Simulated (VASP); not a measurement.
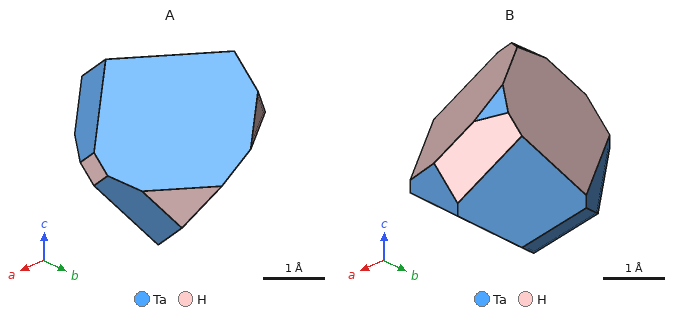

Computed Voronoi cells of the 2 sites of this structure, drawn to one scale and in one orientation; each face has the colour of the neighbour behind it.

Ta2H, space group C222 (No. 21), a = 3.441 Å, b = 4.743 Å, c = 4.759 Å, α = 90.00°, β = 90.00°, γ = 90.00°

| site | Wyckoff | x | y | z |
| --- | --- | --- | --- | --- |
| Ta | 4k | 0.2500 | 0.7500 | 0.7354 |
| H | 2a | 0.0000 | 0.0000 | 0.0000 |

Source: a cell listed in the Materials Project, as set up for an electronic-structure calculation.

Which cell belongs to which site?

A is H (12 faces above 1 % of the solid angle, 10.3 Å³, mostly facing Ta); B is Ta (14 faces above 1 % of the solid angle, 14.3 Å³, facing Ta 53 %, H 47 %).

Time and hardware: the PBE single point behind this (3 atoms in its input) took 34 s (wall time) on one MPI rank of Intel Xeon Platinum 8488C (Sapphire Rapids). The command was `mpirun -np 1 vasp_std > vasp.out`. The host was shared with other jobs.
